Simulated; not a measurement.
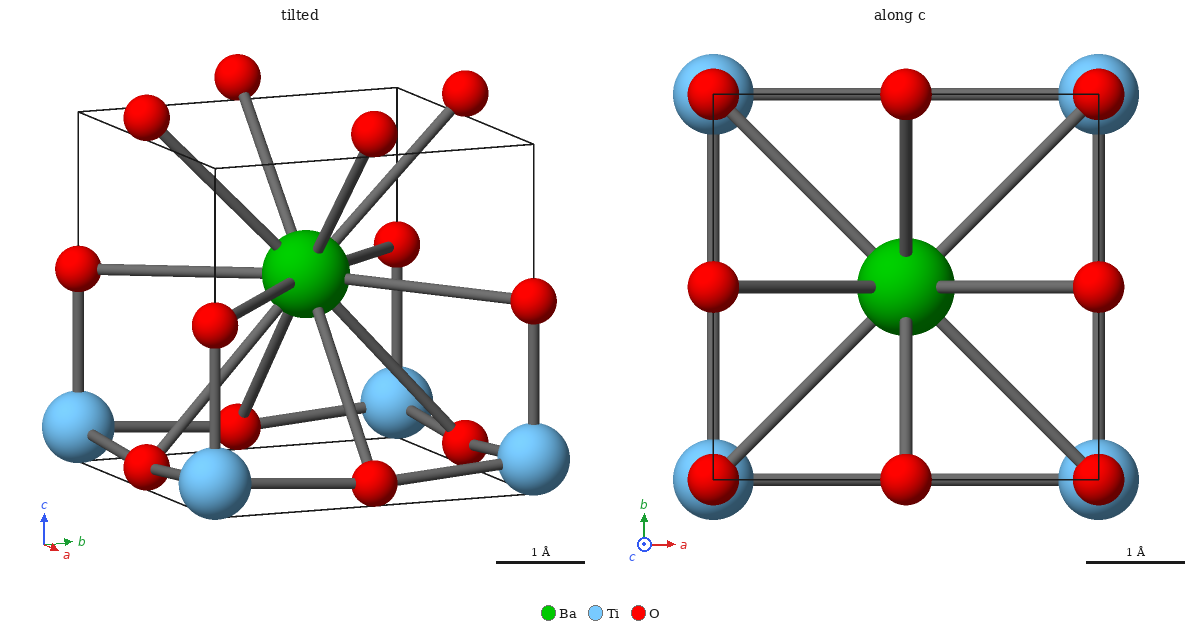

The image is a ball-and-stick drawing of a crystal, viewed slightly off an axis and along the c axis. The outline marks the conventional unit cell.

The lattice constants are a = 3.97 Å, b = 3.97 Å, c = 4.06 Å, α = 90.00°, β = 90.00°, γ = 90.00°.

Question: Count the atoms and give the formula.

Answer: BaTiO₃. The cell holds 1 Ba, 1 Ti, 3 O, counting shared atoms by their share.

Question: Which of the 230 space groups is it?

Answer: P4mm (No. 99), with Ba on 1b, Ti on 1a, O on 2c and O on 1a.

Question: What is Ba bonded to?

Answer: Each Ba has twelve O in a cuboctahedral arrangement at about 2.8 to 2.9 Å.

Question: Describe the connectivity.

Answer: The bonds build a three-dimensional framework.

Starting structure: a structure listed in the Materials Project. The final geometry of a relaxation with the program, DFT, r2SCAN+rVV10, plane waves, PAW is shown.

The r2SCAN+rVV10 relaxation behind this (5 atoms in its input) took 24 s on 2 threads of AMD EPYC 9R45 (Zen 5), with a peak memory of 0.65 GiB. The host was shared with other jobs. The program was a development build.
